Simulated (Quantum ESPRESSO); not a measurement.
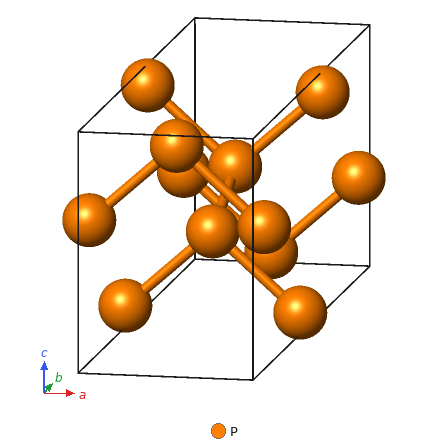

System: P, space group Cmce (No. 64). The picture shows the conventional cell.

Input file:
```
&CONTROL
  calculation = 'scf'
  prefix = 'pwscf'
  outdir = './tmp'
  pseudo_dir = './pseudo'
  tprnfor = .true.
  tstress = .true.
  disk_io = 'nowf'
/
&SYSTEM
  ibrav = 0
  nat = 4
  ntyp = 1
  ecutwfc = 44
  nbnd = 16
  occupations = 'smearing'
  smearing = 'fd'
  degauss = 0.00367493
/
&ELECTRONS
  conv_thr = 8d-10
  electron_maxstep = 120
  mixing_beta = 0.5
/
ATOMIC_SPECIES
P     30.9738 P.upf
CELL_PARAMETERS angstrom
   1.6477431241   -5.4650377251    0.0000000000
   1.6477431241    5.4650377251    0.0000000000
   0.0000000000    0.0000000000    4.5436355900
ATOMIC_POSITIONS crystal
P      0.9041431300    0.0958568700    0.5888151700
P      0.0958568700    0.9041431300    0.4111848300
P      0.5958568700    0.4041431300    0.0888151700
P      0.4041431300    0.5958568700    0.9111848300
K_POINTS automatic
8 8 6 0 0 0
```

Run as:
```bash
OMP_NUM_THREADS=1 pw.x -in pw.in > pw.out
```

Method: plane-wave DFT, no spin polarisation; energies at scaled volumes of the given cell, shape and fractions fixed, counted from the fit's minimum, third-order Birch-Murnaghan fit (Quantum ESPRESSO 7.5). Level: PBE.

| setting | value |
| --- | --- |
| k mesh | 8×8×6 |
| occupations | Fermi–Dirac |
| smearing width | 0.05 eV |
| potentials | unnamed-code NC SR PBE |
| wave cutoff | 598.6 eV |
| density cutoff | 2395 eV |

Predict the energy against volume. The volume takes the values 19.23, 19.64, 20.05, 20.46, 20.87, 21.28, 21.69 Å³/atom.

A third-order Birch–Murnaghan fit gives V0 = 21.04 Å³/atom, B0 = 69 GPa and B′ = 4.3. The energy is 39.11 meV/atom at volume 19.23 Å³/atom and 4.10 meV/atom at 21.69 Å³/atom; the lowest computed point is at volume 20.87 Å³/atom (0.29 meV/atom).

```json
{"volume (Å³/atom)": "19.23", "energy (meV/atom)": "39.11"}
{"volume (Å³/atom)": "19.64", "energy (meV/atom)": "22.53"}
{"volume (Å³/atom)": "20.05", "energy (meV/atom)": "10.86"}
{"volume (Å³/atom)": "20.46", "energy (meV/atom)": "3.59"}
{"volume (Å³/atom)": "20.87", "energy (meV/atom)": "0.29"}
{"volume (Å³/atom)": "21.28", "energy (meV/atom)": "0.58"}
{"volume (Å³/atom)": "21.69", "energy (meV/atom)": "4.10"}
```

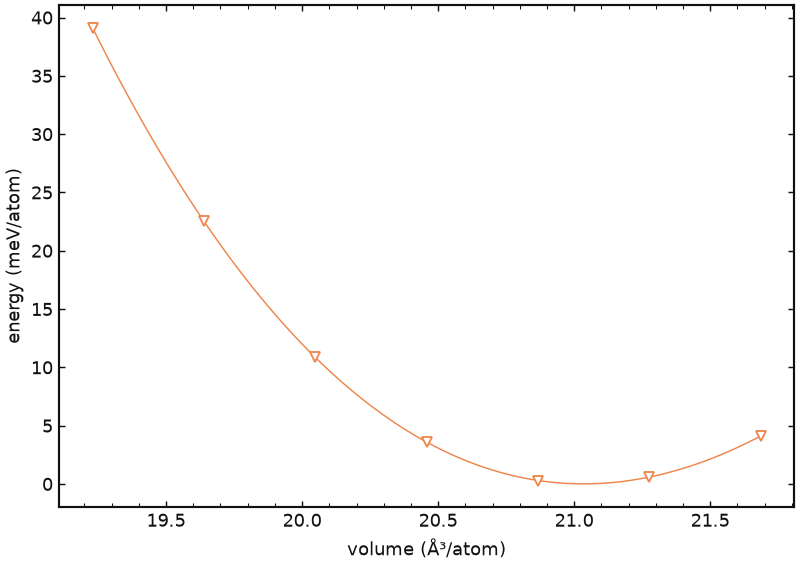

Caveats: the atomic fractions, and in a volume scan the shape, are frozen while scaling, which makes layered, chain and framework solids too stiff.

The PBE equation of state behind this (4 atoms in its input) needed 6.6 min on one thread of AMD EPYC 7B13 (Zen 3). The host was shared, so the time is rough.
